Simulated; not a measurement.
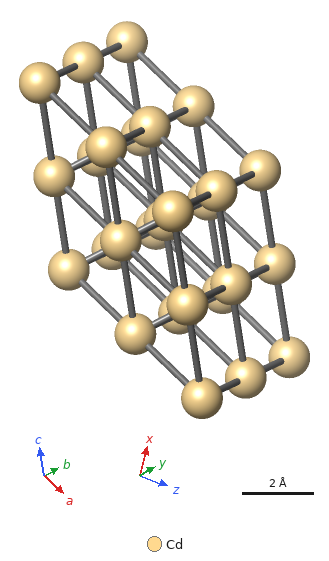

Energy scan for crystalline Cd (Im-3m), in which the ratio of the cell's length along z to its lengths across, counted as 1 for the reference, is changed at fixed volume (a tetragonal or Bain path), with the atoms kept at their fractional coordinates. x, y and z are the Cartesian axes of the input. The picture shows the reference cell. The picture is a ball-and-stick view of the cell of the calculation, repeated 2 × 2 × 2 with one cell outlined, seen slightly off an axis.

The calculation used an electronic-structure code, DFT PBEsol, scalar-relativistic, plane waves, PAW. (plane-wave cutoff 420 eV; k-point mesh 20 × 20 × 20; occupations gaussian; smearing width 0.15 eV; no spin polarisation). Energies (free energies at the smearing named) are counted from the cell as listed in its source, which wasn't relaxed.

Input
```yaml
crystal:
  lattice:
    - [-1.784322, 1.784322, 1.784322]
    - [1.784322, -1.784322, 1.784322]
    - [1.784322, 1.784322, -1.784322]
  atoms:
    - { symbol: Cd, position: [0.0, 0.0, 0.0] }
basis:
  ecutwfc: 420
kpoints:
  mp_grid: { grid: [20, 20, 20] }
hamiltonian:
  xc: pbesol
scf:
  occupations: { method: gaussian, width: 0.15 }
output:
  forces: true
  stress: true
  eigenvalues: true
```

Command:
```bash
dft run input.yaml --threads 1 --pin off --max-ram 1228MiB --backend cpu --events-out ev --progress --plain --runs-dir out
```

**Predict the energy profile (the relative ratio: 0.707, 0.780, 0.850, 1.000, 1.200, 1.414).**

```
axial ratio over its reference value  ΔE (meV/atom)
                               0.707          −58.8
                               0.780          −57.4
                               0.850          −27.6
                               1.000            0.0
                               1.200          −29.1
                               1.414          −51.8
```

Of the computed points the lowest is at the relative ratio 0.707, −58.8 meV/atom. A local maximum lies at 1.00 (0.0 meV/atom). The end points stand at −58.8 meV/atom (0.707) and −51.8 meV/atom (1.414). The unrelaxed reference is under a pressure of −2.8 GPa. The distortion takes the space group from Im-3m to I4/mmm, except for Fm-3m at 1.414. At the relative ratio 1.414 the cell of the drawing goes a 3.091 → 3.179 Å, b 3.091 → 3.179 Å, c 3.091 → 3.179 Å, α 109.5° → 120.0°, β 109.5° → 120.0°, γ 109.5° → 90.0°.

Cost: 6 of the runs behind this (PBEsol single point) needed 3.4 to 8.8 s of wall time each (median 8.1 s), on one thread (processor not recorded). The program was a development build.
